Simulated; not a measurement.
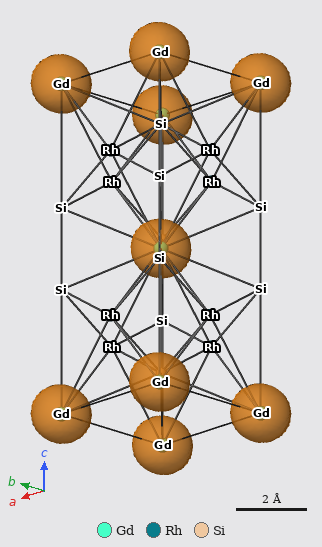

Figure 1: GdSi2Rh2. Isosurfaces of the spin density (up minus down) at +0.3 (orange) and −0.3 e/Å³ (purple), seen at an oblique angle. Sticks mark near contacts.

Space group I4/mmm; a structure from a database of computed crystals, not necessarily the ambient phase; computed pressure about 2 GPa in this cell; spin-polarised.

The calculation used an electronic-structure code, Kohn-Sham DFT of a periodic cell, PBE, built-in PAW.

In a PAW calculation such maps are meaningful between the atoms, not at the nuclei.

### Describe the spin distribution.

The spin density sits on Gd: +7.0 μB (×2) in one cell of 10 atoms: parallel moments, as they must be, since the calculation's own cell holds one magnetic site. The cell of the calculation (5 atoms) carries 7.2 μB of net spin moment. Only one sign reaches the isovalue.

Timing: the PBE single point behind this (5 atoms in its input) took 15 s of wall time on 2 threads of Intel Xeon 6975P-C (Granite Rapids), with a peak memory of 0.75 GiB. The host was shared, so the time is rough. The program was a development build.
